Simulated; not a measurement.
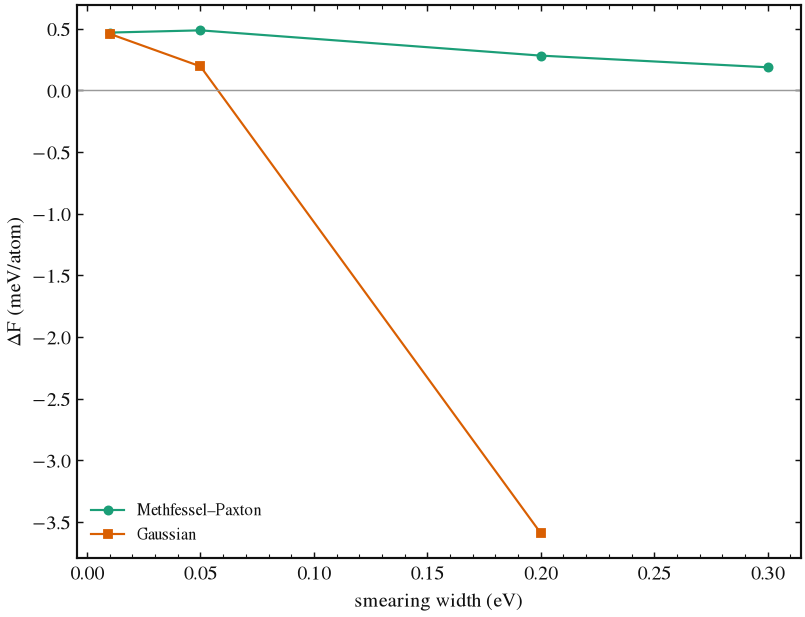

Free energy against smearing width for several smearing schemes.
NbInS2 (P-6m2, 4 atoms in the cell); DFT PBE, scalar-relativistic, plane waves, PAW; cutoff 420 eV, 15×15×6 k-mesh.
ΔF is counted from the tetrahedron result.

### Which schemes tolerate a large width?

Methfessel–Paxton smearing: within 1 meV/atom of zero at 0.3 eV. Gaussian smearing: −3.6 meV/atom at 0.2 eV. Plain smearing lowers the free energy by a term of second order in the width; Methfessel–Paxton and cold smearing are built to cancel that term.

Cost: 8 timed runs behind this (PBE single point; inputs of 4 atoms) took 4.4 to 6.2 s of wall time each (median 4.9 s), on 2 threads (processor not recorded). The program was a development build.
